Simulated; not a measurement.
## Geometry relaxation of SnO₂ (part 2 of 2)

SnO₂ (12 atoms in the cell); DFT PBE, scalar-relativistic, plane waves, PAW, no spin polarisation; cutoff 420 eV, 6×6×6 k-mesh, Gaussian smearing of 0.02 eV. The structure comes from a database or a generator, so it may or may not be a known phase.

Geometry of the input (Å; fractional positions):
```
-3.2489  3.4145  3.4140
3.2489  -3.4145  3.4140
3.2489  3.4145  -3.4140
Sn 0.9964  0.7464  0.2500
Sn 0.0036  0.2536  0.7500
Sn 0.5000  0.0000  -0.0000
Sn 0.5000  0.5000  0.5000
O  0.1935  0.6962  0.0027
O  0.6976  0.2541  0.4435
O  0.1935  0.1908  0.4973
O  0.3106  0.2541  0.0565
O  0.6894  0.7459  0.9435
O  0.3024  0.7459  0.5565
O  0.8065  0.8092  0.5027
O  0.8065  0.3038  0.9973
```

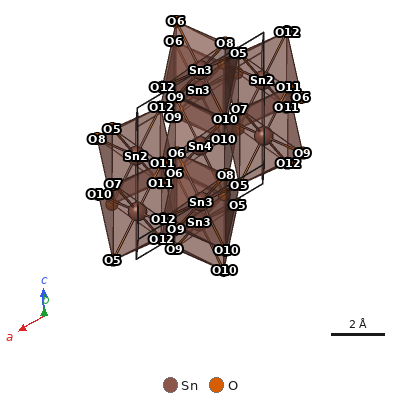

Figure 1. The geometry at step 3 of the log (polyhedral view of the cell of the calculation, seen at an oblique angle; polyhedra are completed across the faces of the cell; atoms are numbered from 1 in the order of the input).

### What the program printed, continued
```
Crystal: 12 atoms, lattice volume = 150.929 Å³
iter 1 solved again at ethr=1.64e-9 eV; its pass at ethr=3.10e-3 eV (dr2=1.71e-6 eV) is discarded
SCF iter   1: F=—  HF=-28635.938779 eV  |F-HF|=—  |Δ(HF+E_count)|=         —  Δρ=5.51e-5  dr2=2.21e-6  ethr=1.64e-9  ⟨swp⟩=3.1  Hψ=12329  notcnv=0
preconditioner: auto → Resta (q_TF=auto, 2.564 Å⁻¹)  ε∞=3.6  [insulator: Δε(μ)=0.680 eV  Ē_g=19.252 eV  σ=0.020 eV  W_gap=1.00  n_scr=42 (ndim 8)  ℏωp=30.8 eV  f_vac=0.037  D(μ)=0.00/eV (n_scr^D=0)  ε∞_Penn≈3.6]
SCF iter   2: F=—  HF=-28635.938850 eV  |F-HF|=—  |Δ(HF+E_count)|=   7.12e-5  Δρ=2.91e-5  dr2=6.40e-7  ethr=1.64e-9  ⟨swp⟩=2.3  Hψ=5075  notcnv=0
SCF iter   3: F=—  HF=-28635.938850 eV  |F-HF|=—  |Δ(HF+E_count)|=   2.78e-8  Δρ=8.53e-6  dr2=7.74e-8  ethr=6.15e-10  ⟨swp⟩=2.8  Hψ=5424  notcnv=0
SCF iter   4: F=-28635.938850 eV  HF=-28635.938850 eV  |F-HF|=4.87e-10  |Δ(HF+E_count)|=   1.33e-8  Δρ=1.90e-6  dr2=4.54e-9  ethr=1.75e-11  ⟨swp⟩=11.8  Hψ=19861  notcnv=0
SCF 6 converged in 4 iterations: F = -28635.938850 eV  dr2 = 4.54e-9
relax step   6: F+E_penalty+E_count = -28635.93884987 eV  Δ(F+E_penalty+E_count) = +2.931e-5 eV  max|allowed force component| = 1.968e-4 eV/Å  Δτ_max = 0.0002 Å  P = +0.001 GPa  Ω = 150.929 Å³  energy of the carried Pulay correction = -4.854e-5 eV  (4 SCF iters, dr2 threshold 1.82e-8 eV, accepted)
iter 1 solved again at ethr=7.15e-8 eV; its pass at ethr=3.10e-3 eV (dr2=7.44e-5 eV) is discarded
SCF iter   1: F=—  HF=-28635.938809 eV  |F-HF|=—  |Δ(HF+E_count)|=         —  Δρ=5.11e-6  dr2=1.44e-8  ethr=7.15e-8  ⟨swp⟩=3.9  Hψ=20836  notcnv=0
eigensolver tolerance schedule: the retry pair's looser diagonalisation over-reported the residual by 5177.88 of it (diagonalisation noise at 0.14 of the residual, at the tolerance the schedule requests for it); recorded, not acted on — ethr = c·dr2/N_el stays at c = 1.0e-1
SCF iter   2: F=—  HF=-28635.938881 eV  |F-HF|=—  |Δ(HF+E_count)|=   7.16e-5  Δρ=2.74e-6  dr2=5.09e-9  ethr=1.38e-11  ⟨swp⟩=3.8  Hψ=7719  notcnv=0
SCF iter   3: F=—  HF=-28635.938881 eV  |F-HF|=—  |Δ(HF+E_count)|=   1.66e-9  Δρ=1.46e-6  dr2=1.09e-9  ethr=4.89e-12  ⟨swp⟩=2.0  Hψ=3807  notcnv=0
SCF iter   4: F=—  HF=-28635.938881 eV  |F-HF|=—  |Δ(HF+E_count)|=   2.28e-9  Δρ=4.34e-7  dr2=1.93e-10  ethr=1.05e-12  ⟨swp⟩=2.0  Hψ=4541  notcnv=0
SCF iter   5: F=-28635.938881 eV  HF=-28635.938881 eV  |F-HF|=3.64e-11  |Δ(HF+E_count)|=  7.28e-12  Δρ=2.46e-7  dr2=6.68e-11  ethr=1.00e-12  ⟨swp⟩=8.1  Hψ=14728  notcnv=0
SCF 7 converged in 5 iterations: F = -28635.938881 eV  dr2 = 6.68e-11
relax step   7: F+E_penalty+E_count = -28635.93888076 eV  Δ(F+E_penalty+E_count) = -3.089e-5 eV  max|allowed force component| = 2.441e-4 eV/Å  Δτ_max = 0.0000 Å  P = +0.001 GPa  Ω = 150.929 Å³  stress off target by 5.71e-3 GPa  SCF on the basis re-selected at this cell (its energy is not comparable with the rows above)  (5 SCF iters)
basis re-selected at this cell: Δ(F+E_penalty+E_count) = -3.089e-5 eV, ΔP = +0.001 GPa vs the last step (what re-selecting the basis moved, of the pressure what is left beyond the Pulay correction that the steps carried, after the strain that the cell walked since its last selection, with what the two solves' SCF thresholds leave and, on support functions, any second-order correction that the steps lacked; it is no measure of the basis error at this ecutwfc). This SCF's stress stands 5.71e-3 GPa from its target on what of the cell is left free (relax.cell.stress_tol is 5.00e-2 GPa) and its largest allowed force component is 2.44e-4 eV/Å (relax.f_tol is 1.00e-2 eV/Å): within both
SCF converged after 5 iterations
Free energy (F): -28635.938881 eV
Harris-Foulkes:  -28635.938881 eV  (|F-HF|=3.64e-11)
Internal energy: -28635.938881 eV  (E = F + TS)
E sigma→0 (E₀):  -28635.938881 eV
Fermi energy:    9.081493 eV
--- Per-component energies (eV) ---
  E_band       = -309.481957
  E_kinetic    = 2155.972096
  E_local      = -5927.174235  (includes V_loc(G=0)·N_el)
  E_nonlocal   = 267.671737
  E_hartree    = 3047.915632
  E_xc         = -2106.477986
  E_vxc        = -1123.306004  (∫ρ·V_xc dr)
  E_paw        = -17856.700171  (= ΣΔE_a)
  E_vpaw       = -1778.496716  (= ΣTr[D̂ρ^β])
  E_aug_tail   = 0.019727  (compensation charges beyond the density's cutoff)
  E_ewald      = -8217.165681
  E_smearing   = -0.000000  (= −TS)
  E_closure    = -0.000000  (closes the sum)
  Σ components = -28635.938881   (vs F -28635.938881, Δ=0.00e0)
--- Forces (eV/Å), atoms counted from 1 ---
  atom   1  Sn     0.00000000     0.00000000     0.00000290
  atom   2  Sn    -0.00000000    -0.00000000    -0.00000290
  atom   3  Sn     0.00000000    -0.00000000     0.00000000
  atom   4  Sn     0.00000000     0.00000000     0.00000000
  atom   5  O      0.00005968     0.00000000     0.00014547
  atom   6  O     -0.00000000    -0.00024408    -0.00006266
  atom   7  O     -0.00005968     0.00000000     0.00014547
  atom   8  O      0.00000000     0.00024408    -0.00006266
  atom   9  O     -0.00000000    -0.00024408     0.00006266
  atom  10  O      0.00000000     0.00024408     0.00006266
  atom  11  O      0.00005968    -0.00000000    -0.00014547
  atom  12  O     -0.00005968    -0.00000000    -0.00014547
  max |Σ_I F_I| component: 2.71e-20 eV/Å
--- Stress (GPa, compression-positive) ---
       -0.004133       0.000000       0.000000
        0.000000       0.005715      -0.000000
        0.000000      -0.000000       0.002188
  P = ⅓ Tr σ = 0.0013 GPa (0.013 kbar)
--- Band table (eV; the first three rows and the last of 46) ---
  k-point 0: bands = ["-12.2977", "-12.0912", "-12.0911", "-11.6688", "-11.6688", "-11.6400", "-11.4400", "-11.4141", "-11.4140", "-11.3413", "-11.3150", "-11.3077", "-11.3076", "-11.2601", "-11.2600", "-11.2461", "-11.2173", "-11.2172", "-11.2141", "-11.2140", "-9.9093", "-8.1986", "-8.1985", "-8.1971", "-8.1970", "-6.9851", "-6.9850", "-6.6819", "0.7837", "1.0076", "1.0076", "3.9723", "3.9723", "4.8498", "4.8498", "4.9716", "5.8407", "6.2358", "6.2360", "6.3164", "6.3164", "6.7620", "6.7744", "7.4918", "7.4919", "7.8271", "7.8272", "7.9637", "7.9638", "8.0055", "8.0055", "8.7414", "9.4216", "13.1050", "13.1052", "14.4456", "14.8204", "14.8204", "17.3674", "17.3676", "18.8829", "18.9669", "19.3184", "19.3185"]
  k-point 1: bands = ["-12.2507", "-12.1060", "-12.0539", "-11.6901", "-11.6325", "-11.6154", "-11.4753", "-11.4699", "-11.4261", "-11.3510", "-11.3102", "-11.3038", "-11.3029", "-11.2616", "-11.2601", "-11.2481", "-11.2372", "-11.2356", "-11.2229", "-11.2221", "-9.8291", "-8.3222", "-8.2050", "-8.1238", "-8.1104", "-7.0646", "-6.9845", "-6.7446", "0.8759", "1.1678", "1.2604", "4.1520", "4.1555", "4.5804", "4.9129", "5.0515", "5.2453", "5.9461", "6.1204", "6.1260", "6.2543", "6.8415", "7.0598", "7.2265", "7.2780", "7.7763", "7.7931", "7.8355", "7.9307", "7.9649", "8.0228", "8.6387", "10.2466", "13.2440", "13.3210", "14.4547", "15.1978", "15.2022", "17.2191", "17.5264", "18.3281", "18.9626", "19.2040", "19.3663"]
  k-point 2: bands = ["-12.1330", "-12.0942", "-11.9478", "-11.7575", "-11.7209", "-11.6138", "-11.5290", "-11.5212", "-11.3940", "-11.3500", "-11.3077", "-11.2980", "-11.2902", "-11.2862", "-11.2671", "-11.2669", "-11.2587", "-11.2539", "-11.2400", "-11.2396", "-9.5783", "-8.6937", "-8.1603", "-8.0183", "-7.8788", "-7.2806", "-6.9657", "-6.8689", "1.1597", "1.4939", "1.9381", "3.8423", "4.3514", "4.6550", "4.6672", "4.9712", "5.1121", "5.3050", "5.8166", "6.0035", "6.1071", "6.5130", "6.8199", "7.2035", "7.4807", "7.4925", "7.6549", "7.7444", "7.9049", "7.9967", "8.0846", "8.4458", "11.5846", "13.3309", "13.8610", "14.5106", "16.0695", "16.1159", "17.0197", "17.6751", "17.8067", "18.1891", "19.0900", "19.3218"]
  k-point 45: bands = ["-12.0812", "-12.0811", "-12.0574", "-12.0573", "-11.6551", "-11.6551", "-11.4170", "-11.4169", "-11.4160", "-11.4159", "-11.3059", "-11.3058", "-11.2748", "-11.2747", "-11.2649", "-11.2648", "-11.2224", "-11.2223", "-11.2132", "-11.2131", "-8.3468", "-8.3468", "-8.3021", "-8.3020", "-8.3012", "-8.3011", "-6.9154", "-6.9152", "1.7074", "1.7075", "3.2304", "3.2306", "4.6778", "4.6779", "5.0070", "5.0070", "5.0451", "5.0451", "5.8427", "5.8428", "6.1754", "6.1755", "6.8765", "6.8765", "7.2199", "7.2199", "7.4212", "7.4213", "7.5622", "7.5624", "7.8897", "7.8899", "13.0242", "13.0244", "14.3398", "14.3400", "15.9055", "15.9055", "18.1143", "18.1144", "19.0607", "19.0607", "19.1975", "19.1979"]
--- Relaxed structure (5 steps of the walk, 5 accepted, 2 SCFs on fresh bases) ---
  F+E_penalty+E_count = -28635.93888076 eV   max|allowed force component| = 2.441e-4 eV/Å   (the final SCF, on the basis selected at the relaxed cell)
  cell:  # Å, volume = 150.9288 Å³
    - [-3.238253950786853, 3.4134894710037305, 3.413520788003696]
    - [3.238253950786853, -3.4134894710037305, 3.413520788003696]
    - [3.238253950786853, 3.4134894710037305, -3.413520788003696]
  atoms:
    - { symbol: Sn, position: [0.999999476886684, 0.749999476886684, 0.25000000000000006] }
    - { symbol: Sn, position: [5.231133161087698e-7, 0.2500005231133161, 0.75] }
    - { symbol: Sn, position: [0.5, 2.7755575615628914e-17, 2.7755575615628914e-17] }
    - { symbol: Sn, position: [0.5, 0.5, 0.5] }
    - { symbol: O, position: [0.19342047162231307, 0.6934207181106513, 2.4648833818474714e-7] }
    - { symbol: O, position: [0.6934247750859013, 0.2500025463704889, 0.44342222871541226] }
    - { symbol: O, position: [0.19342047162231307, 0.19342022513397478, 0.4999997535116617] }
    - { symbol: O, position: [0.30658031765507665, 0.2500025463704889, 0.05657777128458777] }
    - { symbol: O, position: [0.6934196823449235, 0.7499974536295111, 0.9434222287154121] }
    - { symbol: O, position: [0.30657522491409883, 0.749997453629511, 0.5565777712845877] }
    - { symbol: O, position: [0.8065795283776869, 0.8065797748660253, 0.5000002464883382] }
    - { symbol: O, position: [0.8065795283776869, 0.30657928188934863, 0.9999997535116617] }
```

### Trajectory as extended XYZ (Å, eV, eV/Å), 7 frames, from step=1 to step=7
```
12
Lattice="-3.2489 3.4145 3.4140 3.2489 -3.4145 3.4140 3.2489 3.4145 -3.4140" Properties=species:S:1:pos:R:3:forces:R:3 step=1 energy=-28635.93233 pressure_GPa=-0.82
Sn    0.0000    1.7072    5.0965    0.0000   0.0000   0.0590
Sn    3.2489    1.7072   -1.6824    0.0000   0.0000  -0.0590
Sn   -1.6244    1.7072    1.7070    0.0000   0.0000   0.0000
Sn    1.6244    1.7072    1.7070    0.0000   0.0000   0.0000
O     1.6421   -1.7072    3.0283   -0.0330   0.0000  -0.0311
O     0.0000    3.0287    1.7347    0.0000  -0.0317  -0.0327
O     1.6068    1.7072   -0.3858    0.0330   0.0000  -0.0311
O     0.0000    0.3858    1.7347    0.0000   0.0317  -0.0327
O     3.2489    3.0287    1.6793    0.0000  -0.0317   0.0327
O     3.2489    0.3858    1.6793    0.0000   0.0317   0.0327
O     1.6421    1.7072    3.7998   -0.0330   0.0000   0.0311
O     1.6068    5.1217    0.3858    0.0330   0.0000   0.0311
12
Lattice="-3.2384 3.4132 3.4132 3.2384 -3.4132 3.4132 3.2384 3.4132 -3.4132" Properties=species:S:1:pos:R:3:forces:R:3 step=2 energy=-28635.94016 pressure_GPa=-0.01
Sn    0.0000    1.7066    5.1051    0.0000   0.0000   0.0426
Sn    3.2384    1.7066   -1.6919    0.0000   0.0000  -0.0426
Sn   -1.6192    1.7066    1.7066    0.0000   0.0000   0.0000
Sn    1.6192    1.7066    1.7066    0.0000   0.0000   0.0000
O     1.6291   -1.7066    3.0286   -0.0126   0.0000  -0.0341
O     0.0000    3.0286    1.7222    0.0000  -0.0331  -0.0180
O     1.6093    1.7066   -0.3845    0.0126   0.0000  -0.0341
O     0.0000    0.3846    1.7222    0.0000   0.0331  -0.0180
O     3.2384    3.0286    1.6910    0.0000  -0.0331   0.0180
O     3.2384    0.3846    1.6910    0.0000   0.0331   0.0180
O     1.6291    1.7066    3.7977   -0.0126   0.0000   0.0341
O     1.6093    5.1199    0.3845    0.0126   0.0000   0.0341
12
Lattice="-3.2409 3.4100 3.4101 3.2409 -3.4100 3.4101 3.2409 3.4100 -3.4101" Properties=species:S:1:pos:R:3:forces:R:3 step=3 energy=-28635.94224 pressure_GPa=0.22
Sn    0.0000    1.7050    5.1118    0.0000   0.0000   0.0235
Sn    3.2409    1.7050   -1.7017    0.0000   0.0000  -0.0235
Sn   -1.6205    1.7050    1.7050    0.0000   0.0000   0.0000
Sn    1.6205    1.7050    1.7050    0.0000   0.0000   0.0000
O     1.6217   -1.7050    3.0232    0.0050   0.0000   0.0215
O     0.0000    3.0231    1.7064    0.0000   0.0217   0.0008
O     1.6193    1.7050   -0.3869   -0.0050   0.0000   0.0215
O     0.0000    0.3869    1.7064    0.0000  -0.0217   0.0008
O     3.2409    3.0231    1.7037    0.0000   0.0217  -0.0008
O     3.2409    0.3869    1.7037    0.0000  -0.0217  -0.0008
O     1.6217    1.7050    3.7970    0.0050   0.0000  -0.0215
O     1.6193    5.1149    0.3869   -0.0050   0.0000  -0.0215
12
Lattice="-3.2393 3.4129 3.4128 3.2393 -3.4129 3.4128 3.2393 3.4129 -3.4128" Properties=species:S:1:pos:R:3:forces:R:3 step=4 energy=-28635.94175 pressure_GPa=0.02
Sn    0.0000    1.7064    5.1191    0.0000   0.0000   0.0005
Sn    3.2393    1.7064   -1.7063    0.0000   0.0000  -0.0005
Sn   -1.6197    1.7064    1.7064    0.0000   0.0000   0.0000
Sn    1.6197    1.7064    1.7064    0.0000   0.0000   0.0000
O     1.6197   -1.7064    3.0267    0.0003   0.0000  -0.0029
O     0.0000    3.0268    1.7066    0.0000  -0.0027  -0.0003
O     1.6196    1.7064   -0.3861   -0.0003   0.0000  -0.0029
O     0.0000    0.3861    1.7066    0.0000   0.0027  -0.0003
O     3.2393    3.0268    1.7063    0.0000  -0.0027   0.0003
O     3.2393    0.3861    1.7063    0.0000   0.0027   0.0003
O     1.6197    1.7064    3.7989    0.0003   0.0000   0.0029
O     1.6196    5.1193    0.3861   -0.0003   0.0000   0.0029
12
Lattice="-3.2393 3.4129 3.4128 3.2393 -3.4129 3.4128 3.2393 3.4129 -3.4128" Properties=species:S:1:pos:R:3:forces:R:3 step=5 energy=-28635.93888 pressure_GPa=-0.01
Sn    0.0000    1.7064    5.1191    0.0000   0.0000   0.0007
Sn    3.2393    1.7064   -1.7063    0.0000   0.0000  -0.0007
Sn   -1.6197    1.7064    1.7064    0.0000   0.0000   0.0000
Sn    1.6197    1.7064    1.7064    0.0000   0.0000   0.0000
O     1.6197   -1.7064    3.0267    0.0003   0.0000  -0.0029
O     0.0000    3.0268    1.7066    0.0000  -0.0028  -0.0003
O     1.6196    1.7064   -0.3861   -0.0003   0.0000  -0.0029
O     0.0000    0.3861    1.7066    0.0000   0.0028  -0.0003
O     3.2393    3.0268    1.7063    0.0000  -0.0028   0.0003
O     3.2393    0.3861    1.7063    0.0000   0.0028   0.0003
O     1.6197    1.7064    3.7989    0.0003   0.0000   0.0029
O     1.6196    5.1193    0.3861   -0.0003   0.0000   0.0029
12
Lattice="-3.2383 3.4135 3.4135 3.2383 -3.4135 3.4135 3.2383 3.4135 -3.4135" Properties=species:S:1:pos:R:3:forces:R:3 step=6 energy=-28635.93885 pressure_GPa=0.00
Sn    0.0000    1.7067    5.1203    0.0000   0.0000   0.0000
Sn    3.2383    1.7067   -1.7068    0.0000   0.0000   0.0000
Sn   -1.6191    1.7067    1.7068    0.0000   0.0000   0.0000
Sn    1.6191    1.7067    1.7068    0.0000   0.0000   0.0000
O     1.6191   -1.7067    3.0272    0.0001   0.0000   0.0002
O     0.0000    3.0272    1.7068    0.0000  -0.0002  -0.0001
O     1.6191    1.7067   -0.3863   -0.0001   0.0000   0.0002
O     0.0000    0.3863    1.7068    0.0000   0.0002  -0.0001
O     3.2383    3.0272    1.7067    0.0000  -0.0002   0.0001
O     3.2383    0.3863    1.7067    0.0000   0.0002   0.0001
O     1.6191    1.7067    3.7998    0.0001   0.0000  -0.0002
O     1.6191    5.1202    0.3863   -0.0001   0.0000  -0.0002
12
Lattice="-3.2383 3.4135 3.4135 3.2383 -3.4135 3.4135 3.2383 3.4135 -3.4135" Properties=species:S:1:pos:R:3:forces:R:3 step=7 energy=-28635.93888 pressure_GPa=0.00
Sn    0.0000    1.7067    5.1203    0.0000   0.0000   0.0000
Sn    3.2383    1.7067   -1.7068    0.0000   0.0000   0.0000
Sn   -1.6191    1.7067    1.7068    0.0000   0.0000   0.0000
Sn    1.6191    1.7067    1.7068    0.0000   0.0000   0.0000
O     1.6191   -1.7067    3.0272    0.0001   0.0000   0.0001
O     0.0000    3.0272    1.7068    0.0000  -0.0002  -0.0001
O     1.6191    1.7067   -0.3863   -0.0001   0.0000   0.0001
O     0.0000    0.3863    1.7068    0.0000   0.0002  -0.0001
O     3.2383    3.0272    1.7067    0.0000  -0.0002   0.0001
O     3.2383    0.3863    1.7067    0.0000   0.0002   0.0001
O     1.6191    1.7067    3.7998    0.0001   0.0000  -0.0001
O     1.6191    5.1202    0.3863   -0.0001   0.0000  -0.0001
```

### Key numbers

- outcome: converged
- space group (tolerance 0.01 Å): Imma (74) → P4₂/mnm (136)
- electrons treated: 104
- free energy: −28635.9389 eV
- Fermi energy: 9.081 eV
- gap on the k-point mesh: 0.68 eV
- pressure: 0.00 GPa
- final volume: 150.93 Å³
- largest force (length of the vector) at the end: under 0.001 eV/Å
- final cell: a = 5.813 Å, b = 5.813 Å, c = 5.813 Å, α = 112.29°, β = 108.08°, γ = 108.08°
- hardware: 1 thread of Arm Neoverse V2, 24 GiB of memory available, shared host
- wall time: 3.2 min
- peak memory: 0.6 GiB
